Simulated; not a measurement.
# What a change does: geometry relaxation on TlCl

System: TlCl (Pm-3m, 2 atoms in the cell).
Method of run 1: DFT, LDA, plane waves, PAW, no spin polarisation.

The structure derives from an entry of the Crystallography Open Database. Text and figures count atoms from 1; the logs count them from 0 in places.

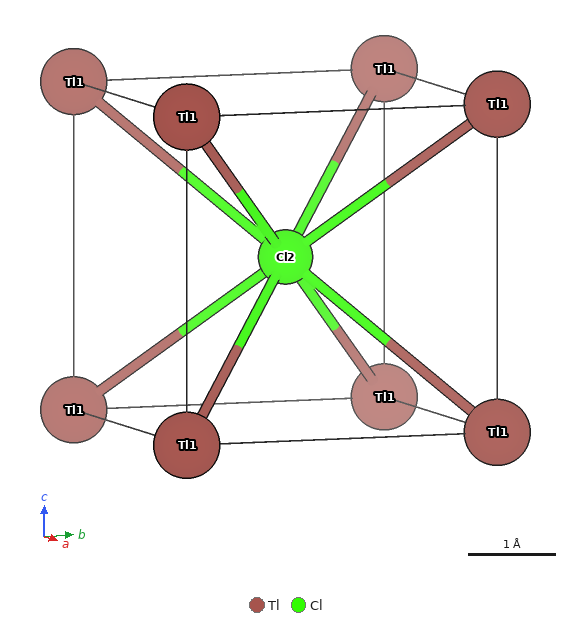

Fig. 1: The input geometry (ball-and-stick view of the cell of the calculation, seen slightly off an axis; atoms are numbered from 1 in the order of the input).

**The input, run 1**
```yaml
crystal:
  lattice:
    - [3.834, 0.0, 0.0]
    - [0.0, 3.834, 0.0]
    - [0.0, 0.0, 3.834]
  atoms:
    - { symbol: Tl, position: [0.0, 0.0, 0.0] }
    - { symbol: Cl, position: [0.5, 0.5, 0.5] }
kpoints:
  mp_grid: { grid: [6, 6, 6] }
scf:
  occupations: { method: cold, width: 0.025 }
hamiltonian:
  xc: lda
  pseudopotentials: { kind: paw }
relax:
  f_tol: 0.002
  max_steps: 80
  cell: {}
output:
  forces: true
  stress: true
  write_density: true
  write_potential: true
  elf: true
  volumetric_format: npy
```

Launched with:
```bash
dft run input.yaml --threads 1 --pin off --max-ram 2560MiB --backend cpu --events-out ev --progress --plain --runs-dir out
```

Hardware: 1 thread of Intel Xeon @ 2.90GHz (Ice Lake), 16 GiB of memory available, shared host.

**Output, shortened to warnings, some set-up lines, iterations and results (run 1)**
```
Basis set: ecut = 420 eV, 1141 PW (Γ)
Symmetry: 48 space group operations
k-points: 20 of 216
Initial density: superposition of atomic densities (neutral atoms: chi_scale 0, normalization atom), corrected by the library's trained network
[...]
SCF iter   1: F=—  HF=-12192.403235 eV  |F-HF|=—  |Δ(HF+E_count)|=         —  Δρ=6.98e-3  dr2=4.09e-2  ethr=1.77e-3  ⟨swp⟩=6.5  Hψ=1555  notcnv=0
SCF iter   2: F=—  HF=-12192.389543 eV  |F-HF|=—  |Δ(HF+E_count)|=   1.37e-2  S|Δr|=    0.00e0  Δρ=3.02e-3  dr2=4.18e-3  ethr=2.04e-4  ⟨swp⟩=2.2  Hψ=605  notcnv=0
SCF iter   3: F=—  HF=-12192.388261 eV  |F-HF|=—  |Δ(HF+E_count)|=   1.28e-3  S|Δr|=    0.00e0  Δρ=1.16e-3  dr2=4.90e-4  ethr=2.09e-5  ⟨swp⟩=2.0  Hψ=559  notcnv=0
SCF iter   4: F=—  HF=-12192.388116 eV  |F-HF|=—  |Δ(HF+E_count)|=   1.45e-4  S|Δr|=    0.00e0  Δρ=3.62e-4  dr2=4.30e-5  ethr=2.45e-6  ⟨swp⟩=1.1  Hψ=281  notcnv=0
SCF iter   5: F=—  HF=-12192.388104 eV  |F-HF|=—  |Δ(HF+E_count)|=   1.25e-5  S|Δr|=    0.00e0  Δρ=4.36e-5  dr2=5.37e-7  ethr=2.15e-7  ⟨swp⟩=2.2  Hψ=476  notcnv=0
[... 26 lines ...]
SCF iter   4: F=—  HF=-12192.453465 eV  |F-HF|=—  |Δ(HF+E_count)|=   1.86e-9  S|Δr|=    0.00e0  Δρ=2.41e-6  dr2=2.70e-9  ethr=7.74e-11  ⟨swp⟩=2.0  Hψ=466  notcnv=0
SCF iter   5: F=—  HF=-12192.453465 eV  |F-HF|=—  |Δ(HF+E_count)|=  6.86e-10  S|Δr|=    0.00e0  Δρ=8.39e-7  dr2=8.17e-11  ethr=1.35e-11  ⟨swp⟩=2.0  Hψ=383  notcnv=0
SCF iter   6: F=-12192.453465 eV  HF=-12192.453465 eV  |F-HF|=0.00e0  |Δ(HF+E_count)|=  1.09e-11  S|Δr|=    0.00e0  Δρ=7.86e-8  dr2=5.36e-13  ethr=1.00e-12  ⟨swp⟩=5.0  …
SCF 5 converged in 6 iterations: F = -12192.453465 eV  dr2 = 5.36e-13
relax step   5: F+E_penalty+E_count = -12192.45346549 eV  Δ(F+E_penalty+E_count) = +6.082e-4 eV  max|allowed force component| = 1.265e-30 eV/Å  Δτ_max = 0.0000 Å  P = -0.000 …
basis re-selected at this cell: Δ(F+E_penalty+E_count) = +6.082e-4 eV, ΔP = -0.007 GPa vs the last step (what re-selecting the basis moved, of the pressure what is left beyond the Pulay correction that the steps carried, after the strain that the cell walked since its last selection, with what the …
SCF converged after 6 iterations
Stability not checked: this state was not tested for a lower state beside it, because cold or Methfessel-Paxton smearing, or corrected tetrahedra, fill the levels in a way that the test cannot read (fill_not_monotonic; see scf.lower_state_search)
Free energy (F): -12192.453465 eV
Harris-Foulkes:  -12192.453465 eV  (|F-HF|=0.00e0)
Internal energy: -12192.453465 eV  (E = F + TS)
E sigma→0 (E₀):  -12192.453465 eV
Fermi energy:    7.325194 eV
Step filling:    the computed levels leave a gap of 1.5682 eV = 62.7 smearing widths at the electron count; against every level under it full and every level over it empty, smearing changes F+E_penalty+E_count by +0.00e0 meV and its σ→0 estimate by +0.00e0 meV
--- Per-component energies (eV) ---
  E_band       = -19.676055
  E_kinetic    = 492.870405
  E_local      = -1112.489905  (includes V_loc(G=0)·N_el)
  E_nonlocal   = 352.343674
  E_hartree    = 391.029237
  E_xc         = -335.444335
  E_vxc        = -265.048502  (∫ρ·V_xc dr)
  E_paw        = -10490.985142  (= ΣΔE_a)
  E_vpaw       = -269.410335  (= ΣTr[D̂ρ^β])
  E_aug_tail   = 0.000130  (compensation charges beyond the density's cutoff)
  E_ewald      = -1489.826460
  E_core_change = 0.048931  (= ΣΔE_core)
  E_smearing   = -0.000000  (= −TS)
  E_closure    = 0.000000  (closes the sum)
  Σ components = -12192.453465   (vs F -12192.453465, Δ=0.00e0)
--- Forces (eV/Å), atoms counted from 1 ---
  atom   1  Tl    -0.00000000    -0.00000000     0.00000000
  atom   2  Cl    -0.00000000    -0.00000000     0.00000000
  max |Σ_I F_I| component: 2.73e-30 eV/Å
--- Stress (GPa, compression-positive) ---
       -0.000104       0.000000       0.000000
        0.000000      -0.000104       0.000000
        0.000000       0.000000      -0.000104
  P = ⅓ Tr σ = -0.0001 GPa (-0.001 kbar)
[...]
```

The input of run 2 differs as follows (lines with − go, lines with + come):
```diff
-  mp_grid: { grid: [6, 6, 6] }
+  mp_grid: { grid: [12, 12, 12] }
-  occupations: { method: cold, width: 0.025 }
+  occupations: { method: fermi_dirac, width: 0.1 }
-  write_density: true
-  write_potential: true
-  elf: true
-  volumetric_format: npy
```

What does this change do to the results?

The free energy of run 2 is 0.48 meV per atom lower, the joint effect of these numerical settings. The number of SCF iterations is the same. The irreducible k-points go from 20 to 84. On the same kind of shared host run 2 took about 3.1 times as long.

**Output, shortened to warnings, some set-up lines, iterations and results (run 2)**
```
Basis set: ecut = 420 eV, 1141 PW (Γ)
Symmetry: 48 space group operations
k-points: 84 of 1728
Initial density: superposition of atomic densities (neutral atoms: chi_scale 0, normalization atom), corrected by the library's trained network
[...]
SCF iter   1: F=—  HF=-12192.404149 eV  |F-HF|=—  |Δ(HF+E_count)|=         —  Δρ=6.96e-3  dr2=4.07e-2  ethr=1.77e-3  ⟨swp⟩=5.8  Hψ=6499  notcnv=0
SCF iter   2: F=—  HF=-12192.390005 eV  |F-HF|=—  |Δ(HF+E_count)|=   1.41e-2  Δρ=3.00e-3  dr2=4.06e-3  ethr=2.03e-4  ⟨swp⟩=2.4  Hψ=2604  notcnv=0
SCF iter   3: F=—  HF=-12192.388746 eV  |F-HF|=—  |Δ(HF+E_count)|=   1.26e-3  Δρ=1.15e-3  dr2=4.92e-4  ethr=2.03e-5  ⟨swp⟩=2.0  Hψ=2016  notcnv=0
SCF iter   4: F=—  HF=-12192.388599 eV  |F-HF|=—  |Δ(HF+E_count)|=   1.47e-4  Δρ=3.66e-4  dr2=4.42e-5  ethr=2.46e-6  ⟨swp⟩=1.0  Hψ=1177  notcnv=0
SCF iter   5: F=—  HF=-12192.388583 eV  |F-HF|=—  |Δ(HF+E_count)|=   1.59e-5  Δρ=4.56e-5  dr2=5.70e-7  ethr=2.21e-7  ⟨swp⟩=2.2  Hψ=2007  notcnv=0
[... 26 lines ...]
SCF iter   4: F=—  HF=-12192.454433 eV  |F-HF|=—  |Δ(HF+E_count)|=   1.95e-9  Δρ=2.26e-6  dr2=2.30e-9  ethr=7.15e-11  ⟨swp⟩=2.0  Hψ=1932  notcnv=0
SCF iter   5: F=—  HF=-12192.454433 eV  |F-HF|=—  |Δ(HF+E_count)|=  4.87e-10  Δρ=8.02e-7  dr2=7.63e-11  ethr=1.15e-11  ⟨swp⟩=2.0  Hψ=1515  notcnv=0
SCF iter   6: F=-12192.454433 eV  HF=-12192.454433 eV  |F-HF|=7.28e-12  |Δ(HF+E_count)|=  1.46e-11  Δρ=7.94e-8  dr2=7.22e-13  ethr=1.00e-12  ⟨swp⟩=5.0  Hψ=4754  notcnv=0
SCF 5 converged in 6 iterations: F = -12192.454433 eV  dr2 = 7.22e-13
relax step   5: F+E_penalty+E_count = -12192.45443253 eV  Δ(F+E_penalty+E_count) = +6.074e-4 eV  max|allowed force component| = 1.413e-30 eV/Å  Δτ_max = 0.0000 Å  P = -0.000 …
basis re-selected at this cell: Δ(F+E_penalty+E_count) = +6.074e-4 eV, ΔP = -0.007 GPa vs the last step (what re-selecting the basis moved, of the pressure what is left beyond the Pulay correction that the steps carried, after the strain that the cell walked since its last selection, with what the …
SCF converged after 6 iterations
Free energy (F): -12192.454433 eV
Harris-Foulkes:  -12192.454433 eV  (|F-HF|=7.28e-12)
Internal energy: -12192.454427 eV  (E = F + TS)
E sigma→0 (E₀):  -12192.454430 eV
Entropy (-TS):   -0.000006 eV (-0.003 meV/atom)
Fermi energy:    7.349599 eV
--- Per-component energies (eV) ---
  E_band       = -19.567803
  E_kinetic    = 492.873715
  E_local      = -1112.103347  (includes V_loc(G=0)·N_el)
  E_nonlocal   = 352.343490
  E_hartree    = 390.893147
  E_xc         = -335.444753
  E_vxc        = -265.049537  (∫ρ·V_xc dr)
  E_paw        = -10490.989976  (= ΣΔE_a)
  E_vpaw       = -269.418552  (= ΣTr[D̂ρ^β])
  E_aug_tail   = 0.000130  (compensation charges beyond the density's cutoff)
  E_ewald      = -1490.075765
  E_core_change = 0.048931  (= ΣΔE_core)
  E_smearing   = -0.000006  (= −TS)
  E_closure    = -0.000000  (closes the sum)
  Σ components = -12192.454433   (vs F -12192.454433, Δ=0.00e0)
--- Forces (eV/Å), atoms counted from 1 ---
  atom   1  Tl     0.00000000    -0.00000000    -0.00000000
  atom   2  Cl     0.00000000     0.00000000     0.00000000
  max |Σ_I F_I| component: 1.51e-30 eV/Å
--- Stress (GPa, compression-positive) ---
       -0.000045      -0.000000      -0.000000
       -0.000000      -0.000045      -0.000000
       -0.000000       0.000000      -0.000045
  P = ⅓ Tr σ = -0.0000 GPa (-0.000 kbar)
--- Relaxed structure (4 steps of the walk, 4 accepted, 1 SCFs on fresh bases) ---
  F+E_penalty+E_count = -12192.45443253 eV   max|allowed force component| = 1.413e-30 eV/Å   (the final SCF, on the basis selected at the relaxed cell)
  cell:  # Å, volume = 50.4016 Å³
    - [3.693868214586288, -1.6049416203226935e-35, 6.098778157226247e-34]
    - [-1.0432120532097528e-33, 3.693868214586288, 0.0]
    - [6.098778157226247e-34, 0.0, 3.693868214586288]
  atoms:
[...]
```

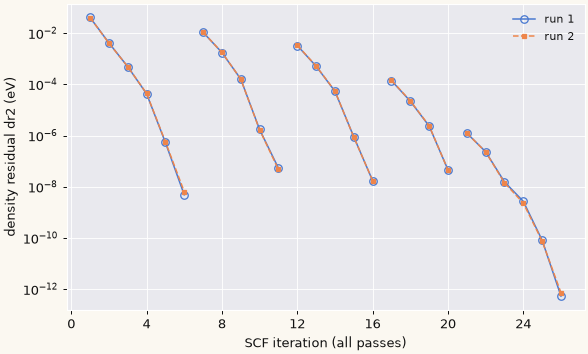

Fig. 2: Convergence of the two runs: density residual dr2 against the SCF iteration. A break in a curve parts two SCF passes. Run 1 takes 26 iterations in all, and run 2 takes 26.

**The two runs side by side**

| quantity | run 1 | run 2 |
| --- | --- | --- |
| outcome | converged | converged |
| free energy per atom (eV) | −6096.2267 | −6096.2272 |
| gap on the mesh (eV) | 1.57 | – |
| pressure (GPa) | 0.00 | 0.00 |
| volume per atom (Å³) | 25.21 | 25.20 |
| largest force (eV/Å) | 0.000 | 0.000 |
| SCF iterations | 26 | 26 |
| irreducible k-points | 20 | 84 |
| wall time (shared host) | 4 s | 12 s |

For both runs: Spin–orbit coupling is left out, which matters for Tl.
